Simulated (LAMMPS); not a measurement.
# Geometry relaxation of InP

InP (4 atoms in the cell), computed with classical potential InP.vashishta (style vashishta) (LAMMPS 22 Jul 2025 update 4).

The structure derives from a Materials Project entry. The geometry comes from this level: r2SCAN.

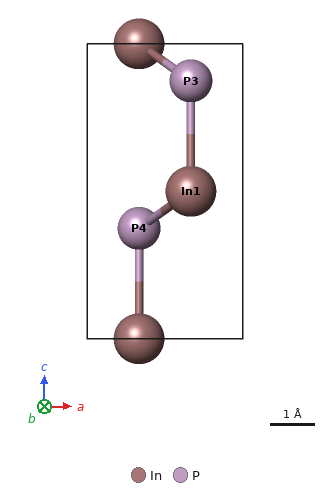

*The starting structure (ball-and-stick view of the cell of the calculation, along the b axis; atoms are numbered from 1 in the order of the input).*

Near neighbours in the crystal (not all of them lie inside the picture): In has 4 P at 2.56 Å; P has 4 In at 2.56 Å.

The input:
```
units metal
boundary p p p
atom_style atomic
read_data data.lmp
pair_style vashishta
pair_coeff * * InP.vashishta In P
thermo_style custom step pe press pxx pyy pzz pyz pxz pxy vol fmax
thermo_modify format float %.8f
dump 1 all custom 10 dump.lmp id type x y z fx fy fz
dump_modify 1 sort id format float %.8f
thermo 10
fix 1 all box/relax tri 0.0 vmax 0.001
min_style cg
minimize 0.0 1.0e-6 400 4000
minimize 0.0 1.0e-6 400 4000
unfix 1
undump 1
write_dump all custom end.lmp id type x y z modify sort id format float %.8f
run 0
```

File data.lmp:
```
crystal

4 atoms
2 atom types

0.0 4.17036613 xlo xhi
0.0 3.61164301 ylo yhi
0.0 6.84472614 zlo zhi
-2.08518307 0.00000000 -0.00000000 xy xz yz

Masses

1 114.8180
2 30.9738

Atoms

1 1 2.08518307 1.20388100 3.42402405
2 1 0.00000000 2.40776201 0.00166097
3 2 2.08518307 1.20388100 5.98748125
4 2 0.00000000 2.40776201 2.56511818
```

Run on 1 thread of Arm Neoverse V2, 24 GiB of memory available, shared host.

Command:
```bash
lmp -in in.lmp -log none -nocite
```

The program's output:
```
using 1 OpenMP thread(s) per MPI task
Reading data file ...
  triclinic box = (0 0 0) to (4.1703661 3.611643 6.8447261) with tilt (-2.0851831 0 -0)
WARNING: Triclinic box skew is large. LAMMPS will run inefficiently. (src/src/domain.cpp:221)
  1 by 1 by 1 MPI processor grid
  reading atoms ...
  4 atoms
  read_data CPU = 0.000 seconds
Neighbor list info ...
  max neighbors/atom: 2000, page size: 100000
  master list distance cutoff = 8
  ghost atom cutoff = 8
  binsize = 4, bins = 2 1 2
  1 neighbor lists, perpetual/occasional/extra = 1 0 0
  (1) pair vashishta, perpetual
      attributes: full, newton on
      pair build: full/bin/atomonly
      stencil: full/bin/3d
      bin: standard
Setting up cg style minimization ...
  Unit style    : metal
  Current step  : 0
WARNING: Energy due to 6 extra global DOFs will be included in minimizer energies
 (src/src/min.cpp:222)
Per MPI rank memory allocation (min/avg/max) = 4.101 | 4.101 | 4.101 Mbytes
   Step         PotEng         Press           Pxx            Pyy            Pzz            Pyz            Pxz            Pxy           Volume          Fmax
         0  -13.90947566 1627.05053608 1891.81671406 1891.81990155 1097.51499264 0.00000000 0.00000000 0.00132492 103.09440051 0.15629094
        10  -13.91511633 -342.14827343 -363.08556927 -363.14249537 -300.21675566 0.00000000 0.00000002 -25.94155781 103.43872560 0.01162746
        20  -13.91515229 -0.05762761 -0.08525469 -0.08882611 0.00119796 0.00000000 -0.00000002 0.10422757 103.37375392 0.00000443
        30  -13.91515229 -0.00244369 0.00446660 0.00986970 -0.02166738 -0.00000000 -0.00000001 -0.00598009 103.37374539 0.00000047
        34  -13.91515229 -0.00029040 0.00077979 0.00797076 -0.00962174 0.00000000 0.00000001 -0.00350621 103.37374541 0.00000017
Loop time of 0.000724699 on 1 procs for 34 steps with 4 atoms

100.2% CPU use with 1 MPI tasks x 1 OpenMP threads

Minimization stats:
  Stopping criterion = force tolerance
  Energy initial, next-to-last, final =
     -13.9094756597241  -13.9151522940693  -13.9151522940693
  Force two-norm initial, final = 0.36377463 9.6127082e-07
  Force max component initial, final = 0.15629094 6.152299e-07
  Final line search alpha, max atom move = 1 6.152299e-07
  Iterations, force evaluations = 34 58

MPI task timing breakdown:
Section |  min time  |  avg time  |  max time  |%varavg| %total
---------------------------------------------------------------
Pair    | 0.00031846 | 0.00031846 | 0.00031846 |   0.0 | 43.94
Neigh   | 0          | 0          | 0          |   0.0 |  0.00
Comm    | 6.4641e-05 | 6.4641e-05 | 6.4641e-05 |   0.0 |  8.92
Output  | 5.6161e-05 | 5.6161e-05 | 5.6161e-05 |   0.0 |  7.75
Modify  | 0          | 0          | 0          |   0.0 |  0.00
Other   |            | 0.0002854  |            |       | 39.39

Nlocal:              4 ave           4 max           4 min
Histogram: 1 0 0 0 0 0 0 0 0 0
Nghost:            346 ave         346 max         346 min
Histogram: 1 0 0 0 0 0 0 0 0 0
Neighs:              0 ave           0 max           0 min
Histogram: 1 0 0 0 0 0 0 0 0 0
FullNghs:          304 ave         304 max         304 min
Histogram: 1 0 0 0 0 0 0 0 0 0

Total # of neighbors = 304
Ave neighs/atom = 76
Neighbor list builds = 0
Dangerous builds = 0
Setting up cg style minimization ...
  Unit style    : metal
  Current step  : 34
WARNING: Energy due to 6 extra global DOFs will be included in minimizer energies
 (src/src/min.cpp:222)
Per MPI rank memory allocation (min/avg/max) = 5.352 | 5.352 | 5.352 Mbytes
   Step         PotEng         Press           Pxx            Pyy            Pzz            Pyz            Pxz            Pxy           Volume          Fmax
        34  -13.91515229 -0.00029040 0.00077979 0.00797076 -0.00962174 0.00000000 0.00000001 -0.00350621 103.37374541 0.00000017
        35  -13.91515229 0.00092944 -0.00050503 0.00020038 0.00309296 0.00000000 0.00000001 -0.00169721 103.37374534 0.00000015
Loop time of 5.3173e-05 on 1 procs for 1 steps with 4 atoms

99.7% CPU use with 1 MPI tasks x 1 OpenMP threads

Minimization stats:
  Stopping criterion = force tolerance
  Energy initial, next-to-last, final =
     -13.9151522940693  -13.9151522940693  -13.9151522940693
  Force two-norm initial, final = 9.637464e-07 3.6109535e-07
  Force max component initial, final = 6.2080267e-07 1.9956031e-07
  Final line search alpha, max atom move = 1 1.9956031e-07
  Iterations, force evaluations = 1 2

MPI task timing breakdown:
Section |  min time  |  avg time  |  max time  |%varavg| %total
---------------------------------------------------------------
Pair    | 1.6627e-05 | 1.6627e-05 | 1.6627e-05 |   0.0 | 31.27
Neigh   | 0          | 0          | 0          |   0.0 |  0.00
Comm    | 3.538e-06  | 3.538e-06  | 3.538e-06  |   0.0 |  6.65
Output  | 0          | 0          | 0          |   0.0 |  0.00
Modify  | 0          | 0          | 0          |   0.0 |  0.00
Other   |            | 3.301e-05  |            |       | 62.08

Nlocal:              4 ave           4 max           4 min
Histogram: 1 0 0 0 0 0 0 0 0 0
Nghost:            346 ave         346 max         346 min
Histogram: 1 0 0 0 0 0 0 0 0 0
Neighs:              0 ave           0 max           0 min
Histogram: 1 0 0 0 0 0 0 0 0 0
FullNghs:          304 ave         304 max         304 min
Histogram: 1 0 0 0 0 0 0 0 0 0

Total # of neighbors = 304
Ave neighs/atom = 76
Neighbor list builds = 0
Dangerous builds = 0
WARNING: No fixes with time integration, atoms won't move
Setting up Verlet run ...
  Unit style    : metal
  Current step  : 35
  Time step     : 0.001
Per MPI rank memory allocation (min/avg/max) = 2.976 | 2.976 | 2.976 Mbytes
   Step         PotEng         Press           Pxx            Pyy            Pzz            Pyz            Pxz            Pxy           Volume          Fmax
        35  -13.91515229 0.00092944 -0.00050503 0.00020038 0.00309296 0.00000000 0.00000001 -0.00169721 103.37374534 0.00000015
Loop time of 8.39e-07 on 1 procs for 0 steps with 4 atoms

119.2% CPU use with 1 MPI tasks x 1 OpenMP threads

MPI task timing breakdown:
Section |  min time  |  avg time  |  max time  |%varavg| %total
---------------------------------------------------------------
Pair    | 0          | 0          | 0          |   0.0 |  0.00
Neigh   | 0          | 0          | 0          |   0.0 |  0.00
Comm    | 0          | 0          | 0          |   0.0 |  0.00
Output  | 0          | 0          | 0          |   0.0 |  0.00
Modify  | 0          | 0          | 0          |   0.0 |  0.00
Other   |            | 8.39e-07   |            |       |100.00

Nlocal:              4 ave           4 max           4 min
Histogram: 1 0 0 0 0 0 0 0 0 0
Nghost:            346 ave         346 max         346 min
Histogram: 1 0 0 0 0 0 0 0 0 0
Neighs:              0 ave           0 max           0 min
Histogram: 1 0 0 0 0 0 0 0 0 0
FullNghs:          304 ave         304 max         304 min
Histogram: 1 0 0 0 0 0 0 0 0 0

Total # of neighbors = 304
Ave neighs/atom = 76
Neighbor list builds = 0
Dangerous builds = 0
```

Trajectory as extended XYZ (Å, eV, eV/Å), 6 frames, from step=0 to step=35:
```
4
Lattice="4.1704 0.0000 0.0000 -2.0852 3.6116 0.0000 0.0000 0.0000 6.8447" Properties=species:S:1:pos:R:3:forces:R:3 step=0 energy=-13.90948 pressure_GPa=0.16
In    2.0852    1.2039    3.4240    0.0000   0.0000   0.1563
In    0.0000    2.4078    0.0017    0.0000   0.0000   0.1563
P     2.0852    1.2039    5.9875    0.0000   0.0000  -0.1563
P     0.0000    2.4078    2.5651    0.0000   0.0000  -0.1563
4
Lattice="4.1594 0.0000 0.0000 -2.0799 3.6021 0.0000 0.0000 0.0000 6.9039" Properties=species:S:1:pos:R:3:forces:R:3 step=10 energy=-13.91512 pressure_GPa=-0.03
In    2.0850    1.2055    3.4395    0.0016   0.0000   0.0116
In    0.0055    2.4062   -0.0124   -0.0016   0.0000   0.0116
P     2.0850    1.2055    5.9942    0.0016   0.0000  -0.0116
P     0.0055    2.4062    2.5422   -0.0016   0.0000  -0.0116
4
Lattice="4.1572 0.0000 0.0000 -2.0786 3.6003 0.0000 0.0000 0.0000 6.9067" Properties=species:S:1:pos:R:3:forces:R:3 step=20 energy=-13.91515 pressure_GPa=-0.00
In    2.0852    1.2058    3.4407    0.0000   0.0000   0.0000
In    0.0066    2.4059   -0.0127    0.0000   0.0000   0.0000
P     2.0852    1.2058    5.9940    0.0000   0.0000   0.0000
P     0.0066    2.4059    2.5407    0.0000   0.0000   0.0000
4
Lattice="4.1572 0.0000 0.0000 -2.0786 3.6003 0.0000 0.0000 0.0000 6.9067" Properties=species:S:1:pos:R:3:forces:R:3 step=30 energy=-13.91515 pressure_GPa=-0.00
In    2.0852    1.2058    3.4407    0.0000   0.0000   0.0000
In    0.0066    2.4059   -0.0127    0.0000   0.0000   0.0000
P     2.0852    1.2058    5.9940    0.0000   0.0000   0.0000
P     0.0066    2.4059    2.5407    0.0000   0.0000   0.0000
4
Lattice="4.1572 0.0000 0.0000 -2.0786 3.6003 0.0000 0.0000 0.0000 6.9067" Properties=species:S:1:pos:R:3:forces:R:3 step=34 energy=-13.91515 pressure_GPa=-0.00
In    2.0852    1.2058    3.4407    0.0000   0.0000   0.0000
In    0.0066    2.4059   -0.0127    0.0000   0.0000   0.0000
P     2.0852    1.2058    5.9940    0.0000   0.0000   0.0000
P     0.0066    2.4059    2.5407    0.0000   0.0000   0.0000
4
Lattice="4.1572 0.0000 0.0000 -2.0786 3.6003 0.0000 0.0000 0.0000 6.9067" Properties=species:S:1:pos:R:3:forces:R:3 step=35 energy=-13.91515 pressure_GPa=0.00
In    2.0852    1.2058    3.4407    0.0000   0.0000   0.0000
In    0.0066    2.4059   -0.0127    0.0000   0.0000   0.0000
P     2.0852    1.2058    5.9940    0.0000   0.0000   0.0000
P     0.0066    2.4059    2.5407    0.0000   0.0000   0.0000
```

Results in brief:

```json
{"quantity": "outcome", "value": "converged"}
{"quantity": "space group (tolerance 0.01 Å)", "value": "P6₃mc (186)"}
{"quantity": "potential energy", "value": "−13.9152 eV"}
{"quantity": "pressure", "value": "0.00 GPa"}
{"quantity": "final volume", "value": "103.37 Å³"}
{"quantity": "final cell", "value": "a = 4.157 Å, b = 4.157 Å, c = 6.907 Å, α = 90.00°, β = 90.00°, γ = 120.00°"}
{"quantity": "peak memory", "value": "0.029 GiB"}
```

Cost: the LAMMPS run behind this (4 atoms in its input) took 0.11 s (wall time) on one thread of Arm Neoverse V2. The machine was shared with other jobs.
